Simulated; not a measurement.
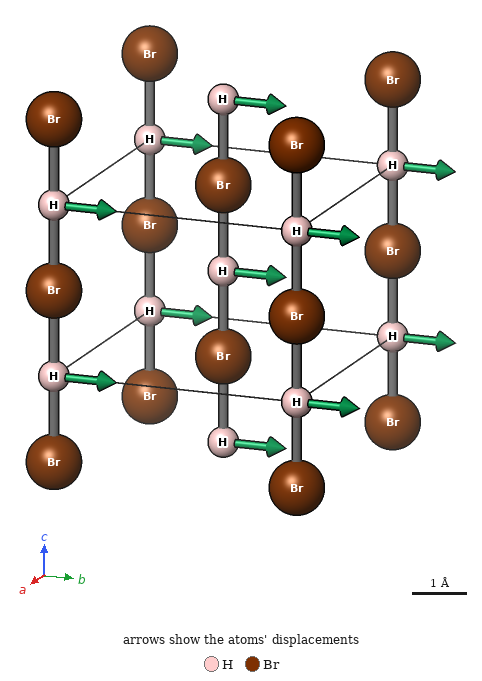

Lattice vibrations of a crystal of HBr, space group I4/mmm (No. 139), at the zone centre. The optical levels lie at 1970i, 960i (×2) cm⁻¹. One mode is drawn. Displacements are drawn as green arrows; their common scale and sign are arbitrary. Style: ball-and-stick. Shown: the conventional cell (2 times the calculation's cell), slightly off an axis. Lengths and directions refer to the drawn axes.

Method: DFT LDA, scalar-relativistic, plane waves, PAW. (plane-wave cutoff 420 eV; k-point mesh 10 × 10 × 10; occupations fixed; no spin polarisation)

Frequencies are those without the non-analytic (LO–TO) term.

Which of these frequencies is the drawn mode's?

Answer. The level at 960i cm⁻¹. This is the E_u mode (doubly degenerate; one member of the set is drawn), the highest optical level, infrared-active by symmetry. The Br atoms hardly move; the H sublattice moves as a whole against them, along b; the Br–H bond lengths don't change to first order, so for these it is a bending, tilting or sliding motion; the kinetic energy is shared as H 99 %, Br 1 %. The frequency is imaginary, so the structure is unstable against this distortion. Freezing in the drawn pattern lowers the space group from I4/mmm to Imm2 (No. 44).

The LDA phonon run behind this took 3.8 min of wall time on one thread of Intel Xeon 6975P-C (Granite Rapids), with a peak memory of 2.5 GiB. The command was `dft run input.yaml --threads 1 --pin off --max-ram 3072MiB --backend cpu --events-out ev --progress --plain --runs-dir out`. The host was shared, and the program was a development build.
